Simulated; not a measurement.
## LaTe (space group Fm-3m, No. 225): the states at the Fermi level

```cif
data_structure
_symmetry_space_group_name_H-M 'P 1'
_symmetry_Int_Tables_number 1
_cell_length_a 4.5509
_cell_length_b 4.5509
_cell_length_c 4.5509
_cell_angle_alpha 60.000
_cell_angle_beta 60.000
_cell_angle_gamma 60.000
_cell_volume 66.65
loop_
_atom_site_label
_atom_site_type_symbol
_atom_site_fract_x
_atom_site_fract_y
_atom_site_fract_z
_atom_site_occupancy
La1 La 0.00000 0.00000 0.00000 1
Te1 Te 0.50000 0.50000 0.50000 1
```

Level of theory: DFT PBE, spin-orbit coupling, plane waves, PAW; levels and slopes on a dense k mesh at the converged density. Non-magnetic. With an inversion centre and no moment every band is doubly degenerate; a pair is shown and named once. k mesh for the levels: 28×28×28. Unrelaxed database geometry.

## 1. The sheets

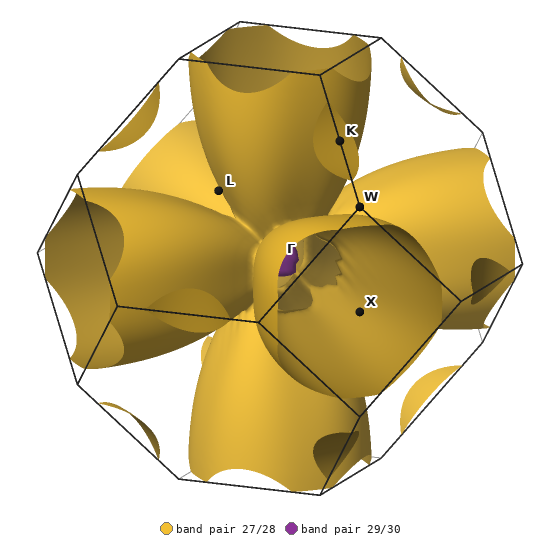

Fermi surface of this crystal. Each colour is one band. The brighter face of a sheet looks towards empty states.

> Describe the Fermi surface sheet by sheet.

Two doubly degenerate bands cross the Fermi level; this is a three-dimensional metal.

Band pair 27/28: a multiply connected open sheet, with filled and empty regions both running through the repeated zones in all directions (the band is filled at Γ and X and empty at L and W).
Band pair 29/30: one electron pocket centred at Γ (0.07 % of the zone), only 40 meV deep.
The shape of the surface of all these bands changes its kind within 0.06 eV of this level, so small parts may appear, vanish, join or separate.

## 2. Speeds

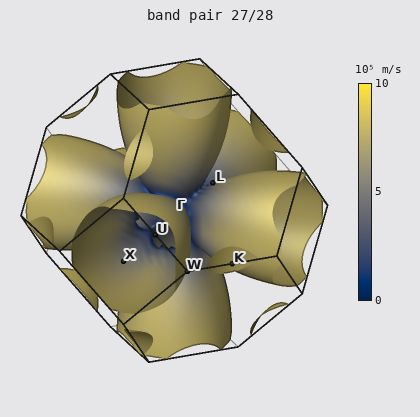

Fermi surface of this crystal (the one sheets of greatest area among two bands), coloured by the Fermi speed.

> How fast are the electrons on each sheet?

Band pair 27/28: 2.6 to 8.0 × 10⁵ m/s over most of the sheet, 5.9 × 10⁵ m/s on average over states.

## 3. Cuts and bands

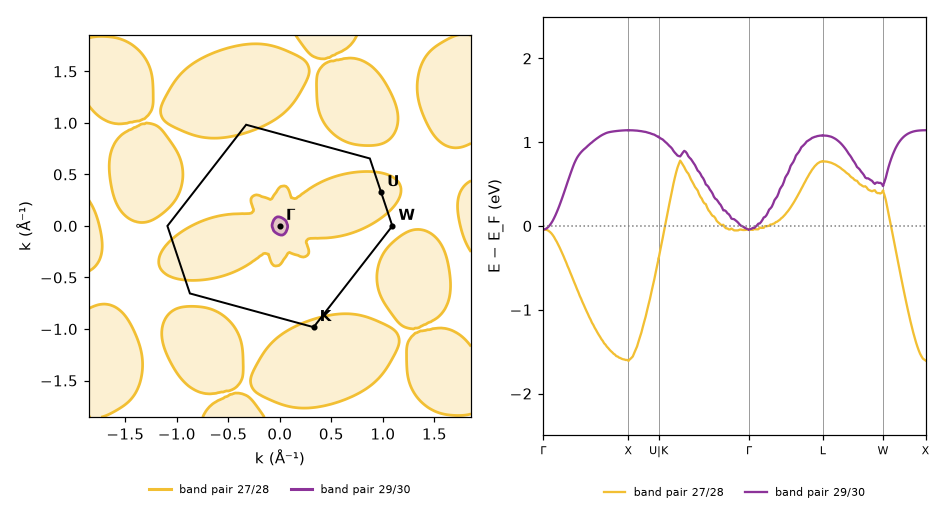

This crystal: cut through the Fermi surface in the plane through Γ, W and U, filled states shaded, and the bands that cross the Fermi level.

> For each band, read its level at the labelled points (eV from the Fermi level).

```json
{"band": "band pair 27/28", "Γ": "−0.04", "X": "−1.61", "L": "+0.77", "W": "+0.42"}
{"band": "band pair 29/30", "Γ": "−0.04", "X": "+1.14", "L": "+1.08", "W": "+0.48"}
```

Negative values are filled states.

## 4. Weight on the atoms

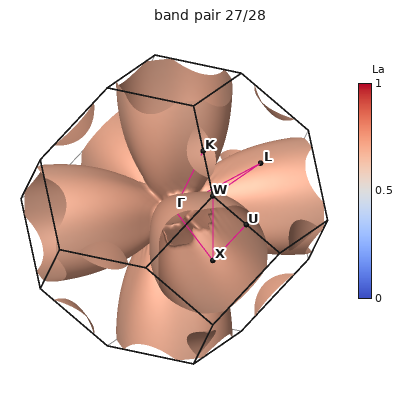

Fermi surface of this crystal (the one sheets of greatest area among two bands), coloured by the weight of the states on La (Voronoi cells).

> How much La character do the sheets have, and what else?

Band pair 27/28: La (69 %) and Te (31 %).

Necks and pockets thinner than about two mesh steps aren't resolved, so separate pockets may in truth be joined.

The run (self-consistency and the dense mesh) took 120 s on 1 thread of AMD EPYC 9R45 96-Core Processor (Zen 5), on a shared host, peak memory 1.6 GiB.
